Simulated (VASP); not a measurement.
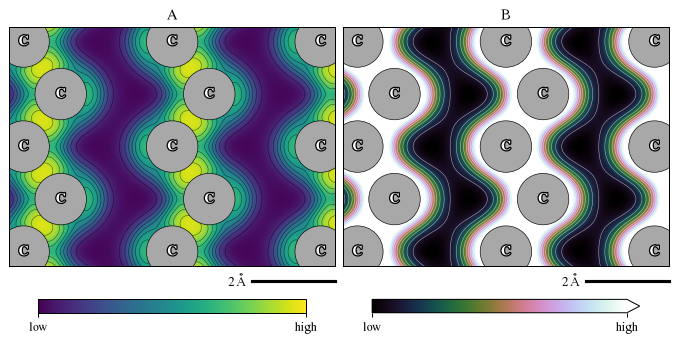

C: 2 fields on the (110) plane of the conventional cell, with unlabelled colour scales. Grey discs cover the atomic cores.

Space group Fd-3m; computed pressure about 2 GPa in this cell.

All numbers below come from VASP, Kohn-Sham DFT of a periodic cell, PBE, VASP PAW PBE potentials, recommended.

**The panels show electron localisation function and valence pseudo-density in some order. Assign them.**

Panel A: electron localisation function. Panel B: valence pseudo-density. From the grid: C–C (1.54 Å): the density is about 1.6 e/Å³ at the midpoint; the ELF peaks at about 0.95 between the atoms (localised, covalent bonding).

Time and hardware: the PBE single point behind this (2 atoms in its input) took 4.6 s of wall time on one MPI rank of Intel Xeon 6975P-C (Granite Rapids). The host was shared with other jobs, which can slow a run.
